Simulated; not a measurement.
System: ZrO₂, space group P4_2/nmc (No. 137).

Structure:
```xyz
6
Lattice="3.5961 0.0000 0.0000 0.0000 3.5961 0.0000 0.0000 0.0000 5.1770" Properties=species:S:1:pos:R:3 pbc="T T T"
Zr    0.0000    0.0000    0.0000
Zr    1.7980    1.7980    2.5885
O     0.0000    1.7980    1.0509
O     0.0000    1.7980    3.6394
O     1.7980    0.0000    1.5376
O     1.7980    0.0000    4.1261
```

Computed with an electronic-structure code: periodic Kohn-Sham DFT of a crystal at fixed atoms, scaled to the stated factor times the given cell; pressure positive in compression, energy less spherical unpolarised free atoms. Level: PBE.

- method: all-electron LAPW
- relativity: scalar
- k mesh: 6×6×4
- occupations: Fermi–Dirac
- smearing width: 0.01 eV
- basis error target: 0.5 (meV/atom)
- nucleus: Gaussian

V(given) is 11.16 Å³/atom.

Describe the result: the energy less free atoms and pressure against V/V(given). The V/V(given) takes the values 0.94, 0.98, 1.01, 1.04.

The energy less free atoms is −9.0939 eV/atom at V/V(given) 0.94 and −9.1523 eV/atom at 1.04; the lowest computed point is at V/V(given) 1.01 (−9.1536 eV/atom), and no other minimum shows. The pressure falls from 22.9 GPa at V/V(given) 0.94 to −3.9 GPa at 1.04, and changes sign near 1.02.

```
V/V(given)  energy less free atoms (eV/atom)  pressure (GPa)
      0.94                           -9.0939            22.9
      0.98                           -9.1399            10.5
      1.01                           -9.1536             2.8
      1.04                           -9.1523            -3.9
```

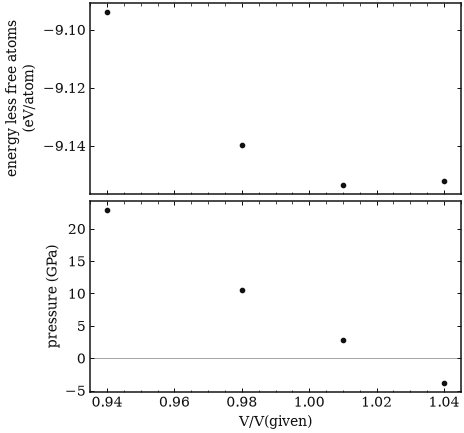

Caveats: the atomic fractions, and in a volume scan the shape, are frozen while scaling, which makes layered, chain and framework solids too stiff.

Time and hardware: 4 timed runs behind this (inputs of 6 atoms) took 44 to 45 s of wall time each, on 2 threads of Arm Neoverse V1. Launch command: `dft run input.yaml --threads 2 --pin off --max-ram 6144MiB --backend cpu --events-out ev --progress --plain --runs-dir out`. The hosts were shared, so the times are rough. The program was a development build.
